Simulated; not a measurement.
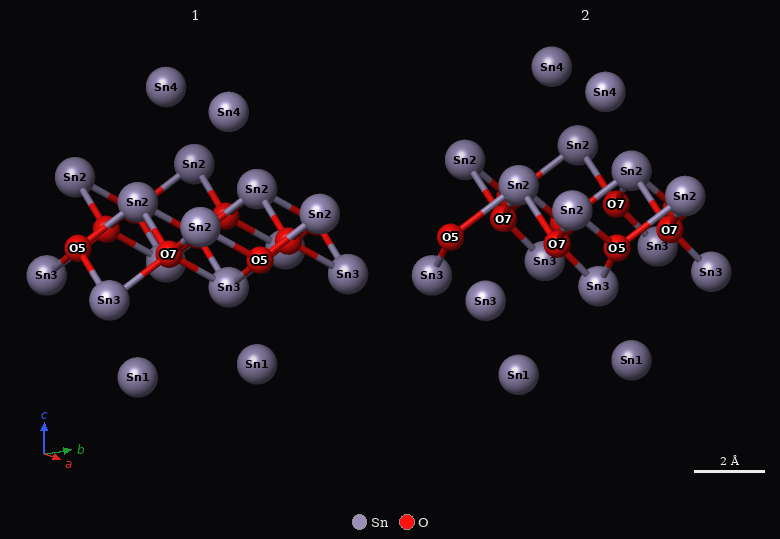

Two geometries of a crystal of SnO (built on the database_36 type) (coarse preliminary run), drawn at one scale. One is the start of a relaxation, the other its converged end. The picture is a ball-and-stick view of the atoms within 5.0 Å of the atom that moves most (axes of the cell of the calculation), seen slightly off an axis.

Theory: DFT PBE, scalar-relativistic, plane waves, PAW. (plane-wave cutoff 420 eV; k-point mesh 4 × 4 × 2; occupations gaussian; smearing width 0.1 eV; no spin polarisation; cell and atoms relaxed; force threshold 0.04 eV/Å; at most 70 steps)

Question: Which of the two is the end point?

Answer: Structure 1 is the relaxed one. Case: structure reported for this formula (Cmc2_1, No. 36). Over 5 accepted moves (7 points after the start) the energy falls by 944 meV per atom. The largest force component goes from 8.8 to 0.0044 eV/Å. Pressure: 9.96 GPa at the start and 0.00 GPa at the end. At 2 points the geometry stayed and the basis and grid were re-selected for the new cell (energy shift of 3.3 meV per atom at most each time). The largest moves relative to the cell, 0.38 Å, are those of O5, O6, O7 and O8. O5 goes along [1 1 0]. By element the largest moves are O 0.38 Å, Sn 0.34 Å. Cell: a = b 3.799 → 3.866 Å (+1.8 %), c 11.120 → 10.280 Å (−7.6 %), γ 97.7° → 90.0°. Volume −3.4 %. Among the contacts that change: O5–O7 1.800 → 2.732 Å, Sn3–O5 2.765 → 2.255 Å, Sn2–O5 2.527 → 2.255 Å, Sn3–O5 (another image) 1.992 → 2.255 Å. New near contacts form: Sn3–O5 (2.77 → 2.25 Å), Sn3–O7 (2.77 → 2.25 Å). Bond angles that change, for instance: Sn2–O5–Sn3 127.7° → 105.4°, Sn2–O5–Sn2 108.3° → 118.0°, O5–Sn2–O5 108.3° → 118.0°. The space group (tolerance 0.01 Å) goes from Cmc2_1 (No. 36) to P4/nmm (No. 129). The run took 67 s on 1 thread of Intel(R) Xeon(R) Platinum 8375C CPU @ 2.90GHz (Ice Lake), with other jobs on the host, peak memory 0.45 GiB.
